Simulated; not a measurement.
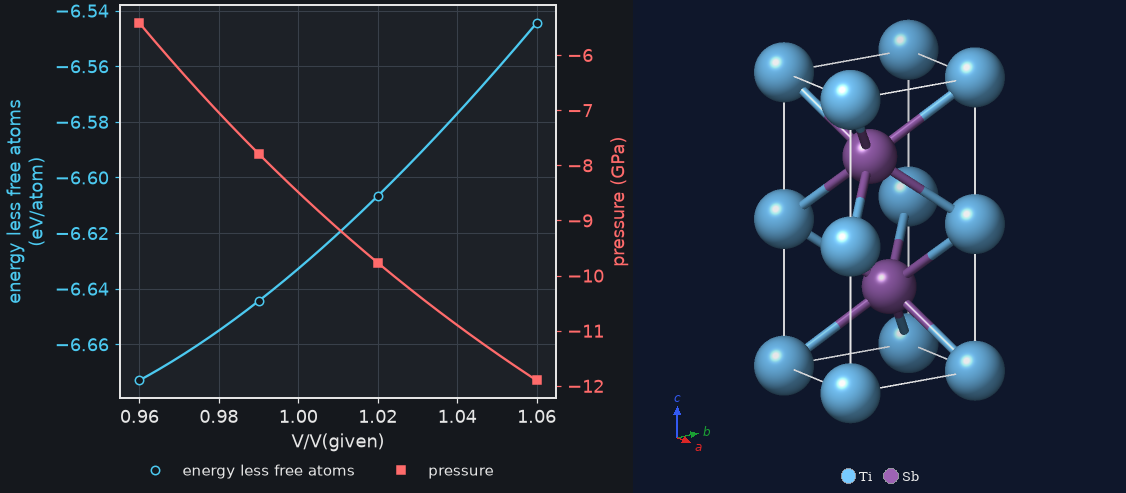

The picture above shows the energy less free atoms and pressure against V/V(given) for TiSb, space group P6_3/mmc (No. 194). The conventional cell is drawn beside the plot.

The given structure:
```
CELL_PARAMETERS angstrom
4.10330 0.00000 0.00000
-2.05160 3.55360 0.00000
0.00000 0.00000 6.28360
ATOMIC_POSITIONS crystal
Ti 0.00000 0.00000 0.00000
Ti 0.00000 0.00000 0.50000
Sb 0.33333 0.66667 0.25000
Sb 0.66667 0.33333 0.75000
```

Computed with an electronic-structure code: periodic Kohn-Sham DFT of a crystal at fixed atoms, scaled to the stated factor times the given cell; pressure positive in compression, energy less spherical unpolarised free atoms. Level: LDA.

method all-electron LAPW; relativity scalar; k mesh 12×12×7; occupations Fermi–Dirac; smearing width 0.03 eV; basis error target 1 (meV/atom); nucleus Gaussian.

V(given) is 22.91 Å³/atom.

> How does the energy less free atoms vary with V/V(given)?

It rises from −6.6730 eV/atom at V/V(given) 0.96 to −6.5445 eV/atom at 1.06.

> What does the pressure do across the range?

It falls from −5.422 GPa at V/V(given) 0.96 to −11.901 GPa at 1.06.

Caveats: no spin-orbit coupling on heavy atoms; the volumes run don't bracket the minimum of the energy, so any equilibrium value is extrapolated; the atomic fractions, and in a volume scan the shape, are frozen while scaling, which makes layered, chain and framework solids too stiff.

The computed values:

```tsv
V/V(given)	energy less free atoms (eV/atom)	pressure (GPa)
0.96	-6.6730	-5.422
0.99	-6.6445	-7.790
1.02	-6.6067	-9.768
1.06	-6.5445	-11.901
```

Cost: 4 timed runs behind this (inputs of 4 atoms) needed 65 to 66 s of wall time each, on one thread of AMD EPYC 7R32 (Zen 2). Launch command: `dft run input.yaml --threads 1 --pin off --max-ram 4096MiB --backend cpu --events-out ev --progress --plain --runs-dir out`. The hosts were shared, so the times are rough. The program was a development build.
